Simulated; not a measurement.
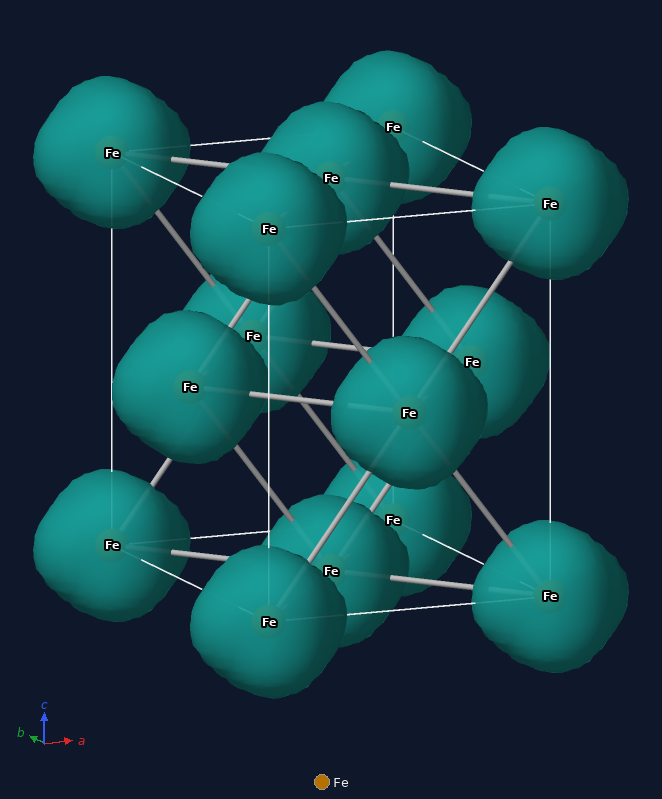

Fe. Isosurface of the spin density at +0.3 e/Å³ (teal), seen slightly off an axis. Sticks mark near contacts.

Space group Fmmm; a cell that goes back to a database of computed crystals (as listed there, or changed since), not necessarily the ambient phase; computed pressure about 3 GPa in this cell; spin-polarised.

These are results of an electronic-structure code, Kohn-Sham DFT of a periodic cell, revPBE, built-in PAW, not measurements.

In a PAW calculation such maps are meaningful between the atoms, not at the nuclei.

**Describe the spin distribution.**

The largest spin moments sit on Fe: +2.2 μB (×4) in one cell of 4 atoms: parallel main moments, as they must be, since the calculation's own cell holds one magnetic site. The cell of the calculation (1 atoms) carries 2.2 μB of net spin moment.

The revPBE band structure behind this took 8.8 s of wall time on 2 threads of Arm Neoverse V1, with a peak memory of 0.37 GiB. The host was shared with other jobs. The program was a development build.
